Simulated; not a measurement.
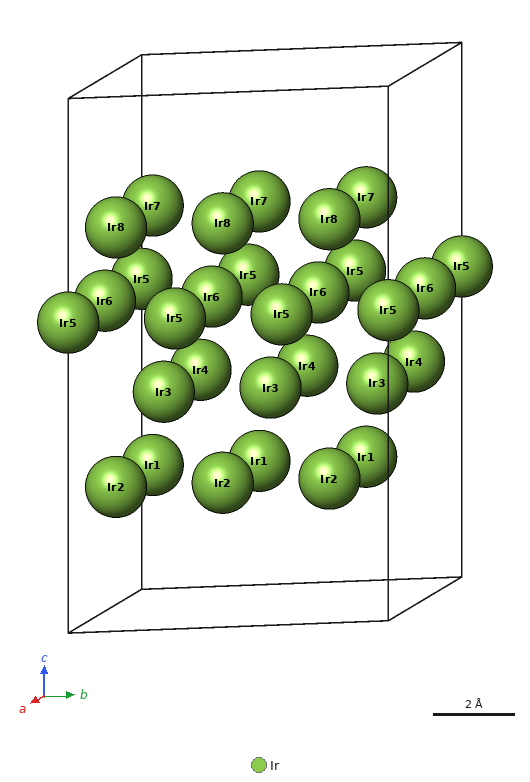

Fig. 1: The structure as given in the input (spheres-only view of the 1 × 3 repeat of the cell, with the vacuum cut short, seen slightly off an axis; atoms are numbered from 1 in the order of the input). An atom can appear more than once, as a periodic image.

## Run report: Ir, geometry relaxation (part 1 of 2)

System: Ir (slab, 8 atoms in the cell).
Method: DFT LDA, scalar-relativistic, plane waves, PAW, no spin polarisation.

The structure derives from an entry of the Crystallography Open Database. The input holds or restrains some coordinates. Figures and captions count atoms from 1; the log counts them from 0 in places.

## Input file
```yaml
crystal:
  lattice:
    - [5.3894168348, 0.0, 0.0]
    - [-1.3473542087, 2.3336859453, 0.0]
    - [0.0, 0.0, 23.6006606283]
  atoms:
    - { symbol: Ir, position: [0.3333333333, 0.3333333333, 0.3601594097] }
    - { symbol: Ir, position: [0.8333333333, 0.3333333333, 0.3601594097] }
    - { symbol: Ir, position: [0.6666666667, 0.6666666667, 0.4533864699] }
    - { symbol: Ir, position: [0.1666666667, 0.6666666667, 0.4533864699] }
    - { symbol: Ir, position: [0.0, 0.0, 0.5466135301] }
    - { symbol: Ir, position: [0.5, 0.0, 0.5466135301] }
    - { symbol: Ir, position: [0.3333333333, 0.3333333333, 0.6398405903] }
    - { symbol: Ir, position: [0.8333333333, 0.3333333333, 0.6398405903] }
basis:
  ecutwfc: 420
kpoints:
  mp_grid: { grid: [6, 12, 1] }
hamiltonian:
  xc: lda
scf:
  occupations: { method: gaussian, width: 0.1 }
output:
  forces: true
  eigenvalues: true
  write_density: true
  write_potential: true
  elf: true
  volumetric_format: npy
relax:
  adjacent_minimum: "off"
  f_tol: 0.03
  max_steps: 70
  constraints: [{ sites: [0, 1, 2, 3] }]
efield:
  axis: 3
  dipole_correction: true
```

Run on 2 threads of Intel Xeon (Sapphire Rapids), 64 GiB of memory available, shared host.

Launch command:
```bash
dft run input.yaml --threads 2 --pin off --max-ram 5120MiB --backend cpu --events-out ev --progress --plain --runs-dir out
```

## What the program printed
```
Engine: dft, x86_64-unknown-linux-gnu
Pseudopotentials: kind: paw
Pseudopotential: Ir, paw, valence charge 17, recommended cutoff 420 eV (normal), Ir.paw
Functional definition: SPW92
  exchange = slater_x
  correlation = pw_c
Crystal: 8 atoms, lattice volume = 296.830 Å³
Basis set: ecut = 420 eV, 5801 PW (Γ)
Bands: 82, of which v1, the nominal top of the filled ones, is band 68 counted from 1 (67 counted from 0)
Symmetry: 4 space group operations
k-points: 25 of 72 (time reversal used)
Non-local potential: Ir, projectors of the file, l = 0: 3, l = 1: 2, l = 2: 2, l = 3: 1
PAW form: soft (Blöchl's): semilocal exchange-correlation on the pseudo side does not see the compensation charge
PAW frozen core: Ir, regenerated for the run's functional, and the local potential with it (the file was generated under x = pbe(κ = 0.804, μ = 0.2195149727645171), c = pbe(β = 0.06672455060314922))
PAW one-centre angular grid: Ir, 590 points (default); XC on 64 Gauss nodes
Initial density: superposition of atomic densities (neutral atoms: chi_scale 0, normalization atom), corrected by the library's trained network
Initial wavefunctions: pseudopotential atomic-orbital guess
Functional: x = slater, c = lda
SCF iter   1: F=—  HF=-93302.785779 eV  |F-HF|=—  |Δ(HF+E_count)|=         —  Δρ=6.69e-3  dr2=4.39e-1  ethr=1.77e-3  p=0.000 e·Å  D=1.38e-13 V/Å  ΔV_dip=-0.00 eV  dr2_dipole=6.16e-8  V_vac-E_F(+/−)=5.47/5.47 eV  ⟨swp⟩=8.6  Hψ=9978  notcnv=0  defer=16
efield: sawtooth ramp at fractional position 0.9500 (placed from the atoms, in the widest stretch of the axis that holds none; the zero of the levels goes with the place), width 0.1000; the density the first Hamiltonian is built on has a dipole p = 0.000 e·Å; the dipole correction subtracts the counter field D = 1.38e-13 V/Å, which shifts the + side's vacuum level by -0.00 eV against the − side's; the planar-averaged density in the ramp window peaks in size at 4.4e-5 e/Å³
preconditioner: auto → LDOS  [metal: Δε(μ)=0.055 eV  Ē_g=6.422 eV  σ=0.100 eV  W_gap=0.30  n_scr=56 (ndim 8)  ℏωp=18.3 eV  f_vac=0.564  D(μ)=8.69/eV (n_scr^D=46)  β→1.0]
SCF iter   2: F=—  HF=-93302.779879 eV  |F-HF|=—  |Δ(HF+E_count)|=   5.90e-3  Δρ=3.18e-3  dr2=5.19e-2  ethr=3.23e-4  p=0.000 e·Å  D=6.78e-6 V/Å  ΔV_dip=-0.00 eV  dr2_dipole=1.60e-7  V_vac-E_F(+/−)=5.73/5.73 eV  ⟨swp⟩=1.6  Hψ=2610  notcnv=0  defer=52
SCF iter   3: F=—  HF=-93302.772409 eV  |F-HF|=—  |Δ(HF+E_count)|=   7.47e-3  Δρ=1.07e-3  dr2=7.06e-3  ethr=3.82e-5  p=-0.000 e·Å  D=-7.85e-6 V/Å  ΔV_dip=0.00 eV  dr2_dipole=1.97e-8  V_vac-E_F(+/−)=5.77/5.77 eV  ⟨swp⟩=2.1  Hψ=2788  notcnv=0  defer=52
SCF iter   4: F=—  HF=-93302.771872 eV  |F-HF|=—  |Δ(HF+E_count)|=   5.38e-4  Δρ=1.99e-4  dr2=3.35e-4  ethr=5.19e-6  p=0.000 e·Å  D=4.94e-6 V/Å  ΔV_dip=-0.00 eV  dr2_dipole=2.63e-10  V_vac-E_F(+/−)=5.79/5.79 eV  ⟨swp⟩=2.1  Hψ=2775  notcnv=0  defer=50
SCF iter   5: F=—  HF=-93302.771855 eV  |F-HF|=—  |Δ(HF+E_count)|=   1.67e-5  Δρ=6.07e-5  dr2=2.40e-5  ethr=2.46e-7  p=-0.000 e·Å  D=-1.50e-6 V/Å  ΔV_dip=0.00 eV  dr2_dipole=1.40e-10  V_vac-E_F(+/−)=5.80/5.80 eV  ⟨swp⟩=2.9  Hψ=3604  notcnv=0  defer=50
SCF iter   6: F=-93302.771851 eV  HF=-93302.771856 eV  |F-HF|=5.07e-6  |Δ(HF+E_count)|=   5.71e-7  Δρ=2.78e-5  dr2=7.13e-6  ethr=1.65e-8  p=0.000 e·Å  D=7.72e-7 V/Å  ΔV_dip=-0.00 eV  dr2_dipole=1.24e-11  V_vac-E_F(+/−)=5.80/5.80 eV  ⟨swp⟩=22.9  Hψ=23232  notcnv=0
SCF 1 converged in 6 iterations: F = -93302.771851 eV  dr2 = 7.13e-6
  Residual-converged pass: ⟨swp⟩=1.0  Hψ=2151  notcnv=0  max |occ|·‖R‖ = 7.1e-9 eV (tolerance 1.0e-8 eV)  dr2=7.13e-6  dr2_onsite=4.55e-8  max |Δocc| = 5.9e-11
  greatest PAW one-centre occupation: 1.000 electrons in one spin orbital (limit 2), on the Ir atom at site 3 (counted from 0), in its partial waves of l = 0
relax step   1: F+E_penalty+E_count = -93302.77185063 eV  Δ(F+E_penalty+E_count) = +0.000e0 eV  max|allowed force component| = 5.408e-1 eV/Å  Δτ_max = 0.0000 Å  (6 SCF iters, dr2 threshold 2.25e-5 eV, accepted)
Initial density: handed on by an earlier stage of this run
Initial wavefunctions: those handed on with the density
iter 1 solved again at ethr=2.01e-3 eV; its pass at ethr=3.10e-3 eV (dr2=2.73e0 eV) is discarded
SCF iter   1: F=—  HF=-93302.770445 eV  |F-HF|=—  |Δ(HF+E_count)|=         —  Δρ=1.11e-2  dr2=2.66e0  ethr=2.01e-3  p=-0.000 e·Å  D=-1.35e-6 V/Å  ΔV_dip=0.00 eV  dr2_dipole=1.11e0  V_vac-E_F(+/−)=5.78/5.78 eV  ⟨swp⟩=1.2  Hψ=7584  notcnv=0  defer=110
efield: sawtooth ramp at fractional position 0.9500 (handed on by an earlier solve), width 0.1000; the density the first Hamiltonian is built on has a dipole p = -0.000 e·Å; the dipole correction subtracts the counter field D = -1.35e-6 V/Å, which shifts the + side's vacuum level by +0.00 eV against the − side's; the planar-averaged density in the ramp window peaks in size at 6.1e-6 e/Å³
preconditioner: auto → LDOS  [metal: Δε(μ)=0.071 eV  Ē_g=6.645 eV  σ=0.100 eV  W_gap=0.38  n_scr=56 (ndim 8)  ℏωp=18.3 eV  f_vac=0.573  D(μ)=8.23/eV (n_scr^D=42)  β→1.0]
SCF iter   2: F=—  HF=-93302.732394 eV  |F-HF|=—  |Δ(HF+E_count)|=   3.81e-2  Δρ=4.46e-3  dr2=1.55e-1  ethr=1.96e-3  p=0.016 e·Å  D=9.93e-3 V/Å  ΔV_dip=-0.23 eV  dr2_dipole=3.03e-2  V_vac-E_F(+/−)=5.60/5.83 eV  ⟨swp⟩=2.0  Hψ=2787  notcnv=0  defer=110
SCF iter   3: F=—  HF=-93302.715413 eV  |F-HF|=—  |Δ(HF+E_count)|=   1.70e-2  Δρ=2.18e-3  dr2=4.41e-2  ethr=1.14e-4  p=0.002 e·Å  D=1.52e-3 V/Å  ΔV_dip=-0.04 eV  dr2_dipole=1.48e-3  V_vac-E_F(+/−)=5.74/5.78 eV  ⟨swp⟩=2.6  Hψ=3561  notcnv=0  defer=116
SCF iter   4: F=—  HF=-93302.705409 eV  |F-HF|=—  |Δ(HF+E_count)|=   1.00e-2  Δρ=3.17e-4  dr2=4.06e-4  ethr=3.25e-5  p=0.006 e·Å  D=3.86e-3 V/Å  ΔV_dip=-0.09 eV  dr2_dipole=2.04e-7  V_vac-E_F(+/−)=5.70/5.79 eV  ⟨swp⟩=2.6  Hψ=3326  notcnv=0  defer=117
SCF iter   5: F=—  HF=-93302.705342 eV  |F-HF|=—  |Δ(HF+E_count)|=   6.72e-5  Δρ=1.24e-4  dr2=1.10e-4  ethr=2.98e-7  p=0.005 e·Å  D=3.31e-3 V/Å  ΔV_dip=-0.08 eV  dr2_dipole=5.05e-10  V_vac-E_F(+/−)=5.72/5.79 eV  ⟨swp⟩=2.9  Hψ=3963  notcnv=0  defer=120
SCF iter   6: F=-93302.705331 eV  HF=-93302.705332 eV  |F-HF|=8.63e-7  |Δ(HF+E_count)|=   9.55e-6  Δρ=4.36e-5  dr2=1.00e-5  ethr=1.34e-8  p=0.005 e·Å  D=2.99e-3 V/Å  ΔV_dip=-0.07 eV  dr2_dipole=1.45e-7  V_vac-E_F(+/−)=5.72/5.79 eV  ⟨swp⟩=22.6  Hψ=23339  notcnv=0
SCF 2 converged in 6 iterations: F = -93302.705331 eV  dr2 = 1.00e-5
  greatest PAW one-centre occupation: 1.000 electrons in one spin orbital (limit 2), on the Ir atom at site 5 (counted from 0), in its partial waves of l = 0
relax step   2: F+E_penalty+E_count = -93302.70533140 eV  Δ(F+E_penalty+E_count) = +6.652e-2 eV  max|allowed force component| = 1.048e0 eV/Å  Δτ_max = 0.1923 Å  (6 SCF iters, dr2 threshold 1.83e-5 eV, rejected (line search))
iter 1 solved again at ethr=6.88e-4 eV; its pass at ethr=3.10e-3 eV (dr2=9.36e-1 eV) is discarded
SCF iter   1: F=—  HF=-93302.837159 eV  |F-HF|=—  |Δ(HF+E_count)|=         —  Δρ=6.76e-3  dr2=1.05e0  ethr=6.88e-4  p=0.005 e·Å  D=3.00e-3 V/Å  ΔV_dip=-0.07 eV  dr2_dipole=4.38e-1  V_vac-E_F(+/−)=5.74/5.81 eV  ⟨swp⟩=1.8  Hψ=6948  notcnv=0  defer=122
efield: sawtooth ramp at fractional position 0.9500 (handed on by an earlier solve), width 0.1000; the density the first Hamiltonian is built on has a dipole p = 0.005 e·Å; the dipole correction subtracts the counter field D = 3.00e-3 V/Å, which shifts the + side's vacuum level by -0.07 eV against the − side's; the planar-averaged density in the ramp window peaks in size at 3.7e-6 e/Å³
eigensolver tolerance schedule calibrated: the retry pair's looser diagonalisation under-reported the residual by θ = 0.11 (0.16/decade); ethr = c·dr2/N_el runs at the constant in force after the calibration composes with the one it found (an armed cap, an earlier calibration), c = 3.7e-2
preconditioner: auto → LDOS  [metal: Δε(μ)=0.077 eV  Ē_g=6.504 eV  σ=0.100 eV  W_gap=0.41  n_scr=56 (ndim 8)  ℏωp=18.3 eV  f_vac=0.567  D(μ)=8.71/eV (n_scr^D=46)  β→1.0]
SCF iter   2: F=—  HF=-93302.817776 eV  |F-HF|=—  |Δ(HF+E_count)|=   1.94e-2  Δρ=2.46e-3  dr2=3.20e-2  ethr=2.85e-4  p=-0.002 e·Å  D=-1.10e-3 V/Å  ΔV_dip=0.03 eV  dr2_dipole=2.92e-5  V_vac-E_F(+/−)=5.82/5.79 eV  ⟨swp⟩=2.0  Hψ=2893  notcnv=0  defer=122
SCF iter   3: F=—  HF=-93302.817801 eV  |F-HF|=—  |Δ(HF+E_count)|=   2.46e-5  Δρ=1.97e-3  dr2=3.63e-2  ethr=8.69e-6  p=0.004 e·Å  D=2.52e-3 V/Å  ΔV_dip=-0.06 eV  dr2_dipole=5.52e-8  V_vac-E_F(+/−)=5.74/5.80 eV  ⟨swp⟩=3.0  Hψ=4357  notcnv=0  defer=122
SCF iter   4: F=—  HF=-93302.809634 eV  |F-HF|=—  |Δ(HF+E_count)|=   8.17e-3  Δρ=2.74e-4  dr2=5.52e-4  ethr=8.69e-6  p=0.001 e·Å  D=8.88e-4 V/Å  ΔV_dip=-0.02 eV  dr2_dipole=4.12e-6  V_vac-E_F(+/−)=5.77/5.80 eV  ⟨swp⟩=2.1  Hψ=3492  notcnv=0  defer=122
SCF iter   5: F=—  HF=-93302.809476 eV  |F-HF|=—  |Δ(HF+E_count)|=   1.57e-4  Δρ=9.16e-5  dr2=8.20e-5  ethr=1.50e-7  p=0.002 e·Å  D=9.89e-4 V/Å  ΔV_dip=-0.02 eV  dr2_dipole=6.56e-6  V_vac-E_F(+/−)=5.77/5.80 eV  ⟨swp⟩=2.9  Hψ=4291  notcnv=0  defer=122
SCF iter   6: F=—  HF=-93302.809456 eV  |F-HF|=—  |Δ(HF+E_count)|=   2.08e-5  Δρ=2.37e-5  dr2=3.69e-6  ethr=2.22e-8  p=0.002 e·Å  D=1.09e-3 V/Å  ΔV_dip=-0.03 eV  dr2_dipole=5.61e-7  V_vac-E_F(+/−)=5.77/5.80 eV  ⟨swp⟩=3.3  Hψ=4186  notcnv=0  defer=122
SCF iter   7: F=—  HF=-93302.809458 eV  |F-HF|=—  |Δ(HF+E_count)|=   1.94e-6  Δρ=8.55e-6  dr2=2.96e-7  ethr=1.00e-9  p=0.002 e·Å  D=1.13e-3 V/Å  ΔV_dip=-0.03 eV  dr2_dipole=2.35e-8  V_vac-E_F(+/−)=5.77/5.80 eV  ⟨swp⟩=2.2  Hψ=3197  notcnv=0  defer=122
SCF iter   8: F=-93302.809458 eV  HF=-93302.809458 eV  |F-HF|=8.40e-9  |Δ(HF+E_count)|=   2.49e-7  Δρ=2.29e-6  dr2=3.87e-8  ethr=2.71e-11  p=0.002 e·Å  D=1.16e-3 V/Å  ΔV_dip=-0.03 eV  dr2_dipole=1.22e-8  V_vac-E_F(+/−)=5.77/5.80 eV  ⟨swp⟩=21.6  Hψ=18247  notcnv=0
SCF 3 converged in 8 iterations: F = -93302.809458 eV  dr2 = 3.87e-8
relax step   3: F+E_penalty+E_count = -93302.80945791 eV  Δ(F+E_penalty+E_count) = -3.761e-2 eV  max|allowed force component| = 5.121e-2 eV/Å  Δτ_max = 0.0806 Å  (8 SCF iters, accepted)
SCF iter   1: F=—  HF=-93302.809798 eV  |F-HF|=—  |Δ(HF+E_count)|=         —  Δρ=3.31e-4  dr2=2.59e-3  ethr=1.59e-5  p=0.002 e·Å  D=1.16e-3 V/Å  ΔV_dip=-0.03 eV  dr2_dipole=1.08e-3  V_vac-E_F(+/−)=5.77/5.80 eV  ⟨swp⟩=2.0  Hψ=3254  notcnv=0  defer=61
efield: sawtooth ramp at fractional position 0.9500 (handed on by an earlier solve), width 0.1000; the density the first Hamiltonian is built on has a dipole p = 0.002 e·Å; the dipole correction subtracts the counter field D = 1.16e-3 V/Å, which shifts the + side's vacuum level by -0.03 eV against the − side's; the planar-averaged density in the ramp window peaks in size at 2.6e-6 e/Å³
preconditioner: auto → LDOS  [metal: Δε(μ)=0.067 eV  Ē_g=6.503 eV  σ=0.100 eV  W_gap=0.36  n_scr=56 (ndim 8)  ℏωp=18.3 eV  f_vac=0.567  D(μ)=8.78/eV (n_scr^D=46)  β→1.0]
SCF iter   2: F=—  HF=-93302.809734 eV  |F-HF|=—  |Δ(HF+E_count)|=   6.49e-5  Δρ=1.39e-4  dr2=1.15e-4  ethr=1.90e-6  p=0.002 e·Å  D=9.54e-4 V/Å  ΔV_dip=-0.02 eV  dr2_dipole=3.35e-9  V_vac-E_F(+/−)=5.77/5.80 eV  ⟨swp⟩=2.0  Hψ=3077  notcnv=0  defer=63
SCF iter   3: F=—  HF=-93302.809714 eV  |F-HF|=—  |Δ(HF+E_count)|=   1.98e-5  Δρ=7.01e-5  dr2=5.24e-5  ethr=8.45e-8  p=0.002 e·Å  D=1.10e-3 V/Å  ΔV_dip=-0.03 eV  dr2_dipole=9.34e-8  V_vac-E_F(+/−)=5.77/5.80 eV  ⟨swp⟩=2.7  Hψ=3900  notcnv=0  defer=63
SCF iter   4: F=—  HF=-93302.809682 eV  |F-HF|=—  |Δ(HF+E_count)|=   3.19e-5  Δρ=1.10e-5  dr2=5.74e-7  ethr=3.86e-8  p=0.002 e·Å  D=1.06e-3 V/Å  ΔV_dip=-0.02 eV  dr2_dipole=1.58e-8  V_vac-E_F(+/−)=5.77/5.80 eV  ⟨swp⟩=2.4  Hψ=3152  notcnv=0  defer=63
SCF iter   5: F=—  HF=-93302.809682 eV  |F-HF|=—  |Δ(HF+E_count)|=   3.08e-7  Δρ=4.43e-6  dr2=1.33e-7  ethr=7.35e-11  p=0.002 e·Å  D=1.07e-3 V/Å  ΔV_dip=-0.03 eV  dr2_dipole=7.53e-9  V_vac-E_F(+/−)=5.77/5.80 eV  ⟨swp⟩=19.4  Hψ=19312  notcnv=0
SCF iter   6: F=-93302.809682 eV  HF=-93302.809682 eV  |F-HF|=5.92e-9  |Δ(HF+E_count)|=   5.49e-8  Δρ=1.45e-6  dr2=9.66e-9  ethr=7.35e-11  p=0.002 e·Å  D=1.08e-3 V/Å  ΔV_dip=-0.03 eV  dr2_dipole=3.12e-10  V_vac-E_F(+/−)=5.77/5.80 eV  ⟨swp⟩=11.9  Hψ=15285  notcnv=0
SCF 4 converged in 6 iterations: F = -93302.809682 eV  dr2 = 9.66e-9
relax step   4: F+E_penalty+E_count = -93302.80968221 eV  Δ(F+E_penalty+E_count) = -2.243e-4 eV  max|allowed force component| = 5.730e-3 eV/Å  Δτ_max = 0.0053 Å  (6 SCF iters, accepted)
```

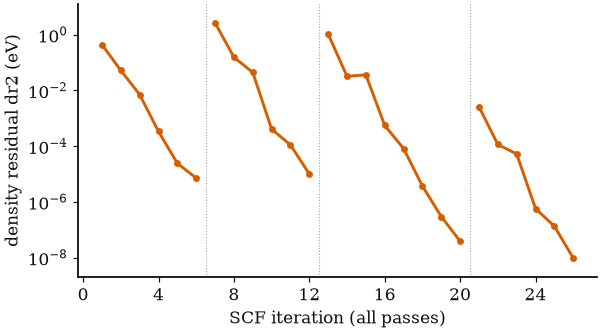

Fig. 2: Convergence of the self-consistent field: density residual dr2 against the SCF iteration. The dotted lines part the SCF passes of the relaxation: geometry steps, rejected trials and re-solves on a re-selected basis. The passes take 6, 6, 8 and 6 iterations.

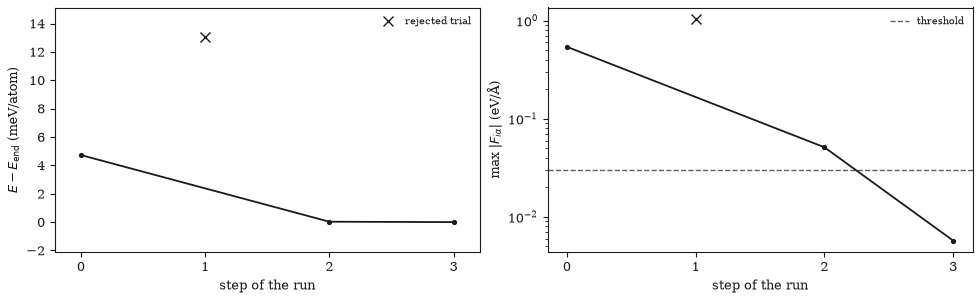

Fig. 3: Progress of the restrained relaxation, step by step (the first geometry is step 0 here and step 1 in the log).

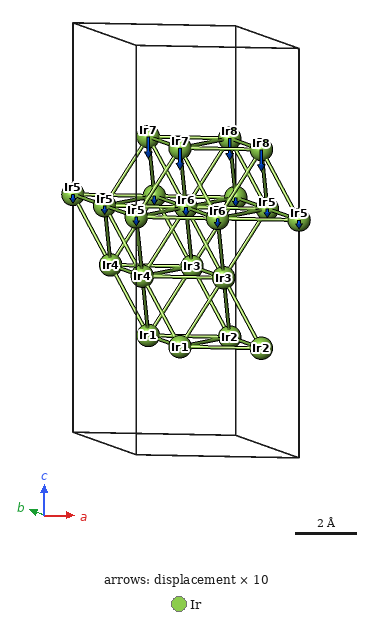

Fig. 4: The starting structure with the displacements as blue arrows, magnified 10 times (ball-and-stick view of the 1 × 2 repeat of the cell, with the vacuum cut short, seen slightly off an axis). After 3 geometry steps the energy has fallen by 4.7 meV per atom. Largest force component left free by the constraints: 0.54 eV/Å at the start, 0.0057 eV/Å at the end. The line search rejected the trial step at point 1 (counted from 0) and went back. The largest moves, 0.075 Å, are those of Ir7 and Ir8. The cell stays as it was. Among the contacts that change: Ir5–Ir7 2.695 → 2.659 Å, Ir3–Ir5 2.695 → 2.669 Å. (Atoms are counted from 1 in the order of the input.)

The LDA relaxation behind this (8 atoms in its input) needed 85 s of wall time on 2 threads of Intel Xeon Platinum 8488C (Sapphire Rapids). The machine was shared with other jobs. The program was a development build.
